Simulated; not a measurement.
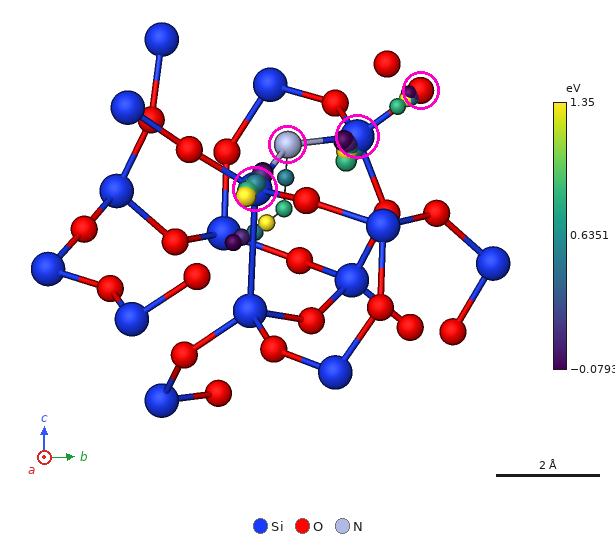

A nudged-elastic-band calculation for SiO2 with an O vacancy (47 atoms in the cell). Images are numbered from 0 (start) to 6 (end). The start is drawn whole; smaller spheres mark the moving atoms (Si, N, O) in the later images, joined by lines and coloured by the energy of the image relative to the start. Style: ball-and-stick. Shown: the atoms within 4.7 Å of the middle of the path, along the a axis. The atoms that move most are ringed. Bonds to atoms that aren't drawn are left out.

The calculation used an electronic-structure code, DFT PBE, scalar-relativistic, plane waves, PAW. Run with plane-wave cutoff 420 eV; k-point mesh 1 × 1 × 2; Gaussian smearing 0.05 eV; spin collinear; 5 movable images; climbing image; force threshold 0.05 eV/Å; iteration limit 66; spring constant 2.0 eV/Å²; starting path by image-dependent pair potential.

What moves, how far, and at what cost in energy?

Answer. The N atom travels furthest, 2.22 Å from end to end, roughly along [0 −1 −2], on a path that bends up to 0.55 Å away from the straight line. At the highest image its nearest neighbour (Si) is 1.65 Å away, against 1.66 Å at the start, and the surrounding atoms stand up to 0.63 Å off the mean of their end positions. Breaking: N–Si (1.68 → 3.11 Å). Forming: N–Si (3.35 → 1.69 Å), Si–Si (3.17 → 2.50 Å). The energy climbs by 1.35 eV to image 3 and then falls by 1.43 eV, so the end point sits at −0.08 eV. The band converged in 30 iterations. The climbing image converged on the top of the path. A check of its curvatures didn't confirm a first-order saddle.

Limits of the set-up: the k-point mesh may be coarse for a cell with partly filled bands; the periodic images lie only 7.0 Å apart, so the values are limited by the cell's size.

The run took 37 min on 4 threads of Arm Neoverse V1 (shared host), peak memory 5.1 GiB.

PAW datasets: the set soft_1.
